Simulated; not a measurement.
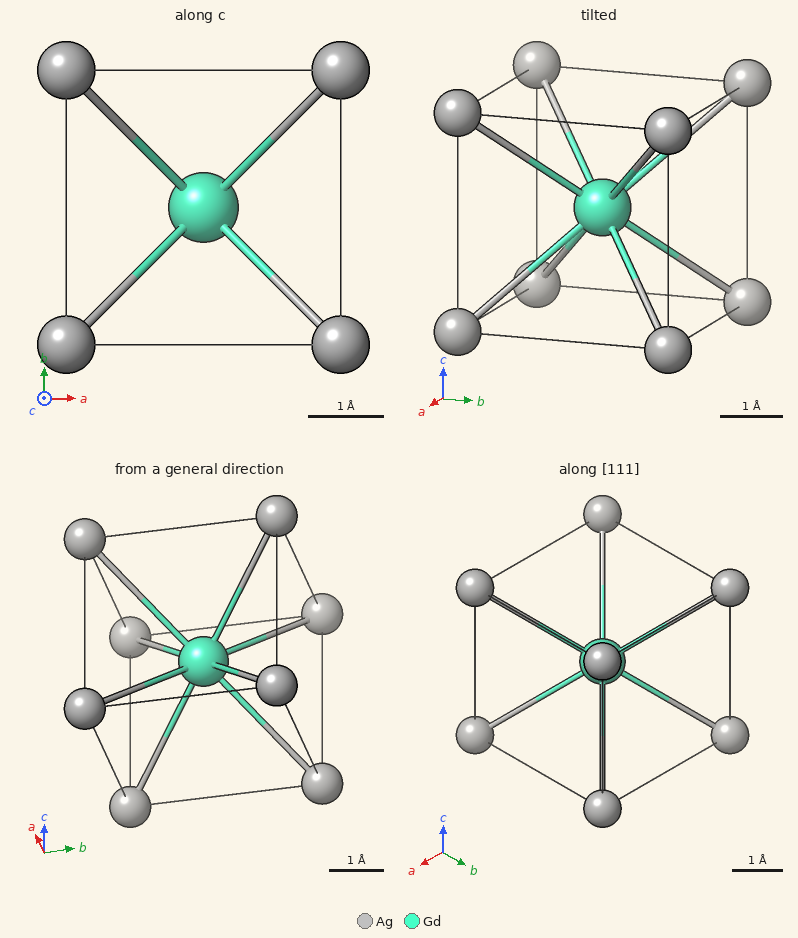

Drawn in the ball-and-stick manner and seen along the c axis, slightly off an axis, from a general direction and along [111]. The conventional unit cell is drawn as a box.

Connected in the drawing: Ag–Gd up to 3.55 Å (cut-off distances).

The composition is GdAg.

**Which prototype does it follow?**

Caesium chloride (CsCl, B2) type.

**What does the coordination shell of Gd look like?**

Eight Ag in a cubic arrangement at about 3.2 Å.

**Does the bonding give isolated units, chains, sheets or a framework?**

The bonds build a three-dimensional framework.

Origin of the cell: a structure as deposited in the Crystallography Open Database. Earlier steps of the study may have refined or changed the cell and positions. It was set up as input for a calculation with the program.

Run time: the run behind this (4 atoms in its input) was stopped at its time limit after 15 min of wall time on 4 threads of Arm Neoverse V1, with a peak memory of 1.4 GiB. The host was shared, so the time is rough. The program was a development build.
